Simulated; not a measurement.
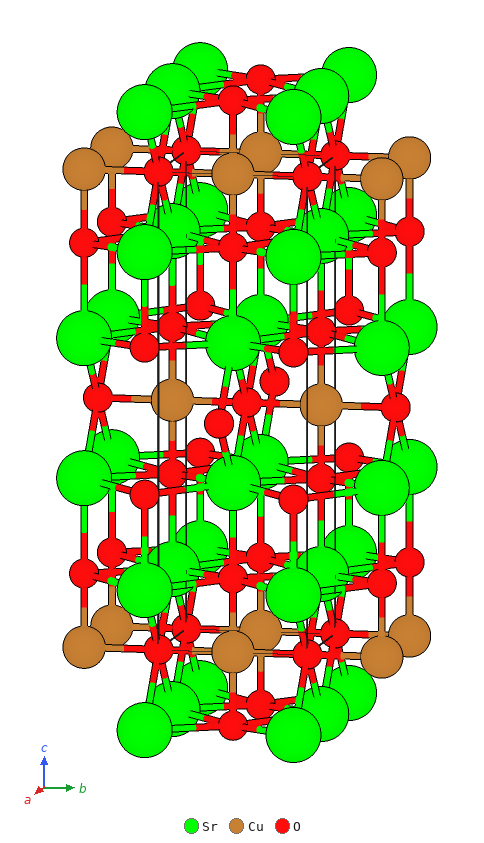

We look at a ball-and-stick model of the crystal slightly off an axis. The outline marks the conventional unit cell. Neighbours across the faces are drawn wherever a bond reaches them.

The bonds drawn are Cu–O up to 2.44 Å, O–Sr up to 3.16 Å (cut-off distances).

The composition is Sr2CuO3.

Question: What does the coordination shell of Sr look like?

Answer: Each Sr has seven O.

Question: What does the coordination shell of Cu look like?

Answer: Four O in a square planar arrangement.

Question: How far does the bonding extend?

Answer: With all bonds counted the structure is a three-dimensional framework. Leaving out the bonds to Sr, what remains is CuO3 chains along [010].

Origin of the cell: a structure based on an entry of the Crystallography Open Database. It was relaxed at fixed volume with DFT PBEsol, scalar-relativistic, plane waves, PAW.

Time and hardware: a run of the PBEsol fixed-volume relaxation behind this (6 atoms in its input) took 87 s of wall time on 2 threads of AMD EPYC 9R45 (Zen 5), with a peak memory of 1.2 GiB. The host was shared, so the time is rough. The program was a development build.
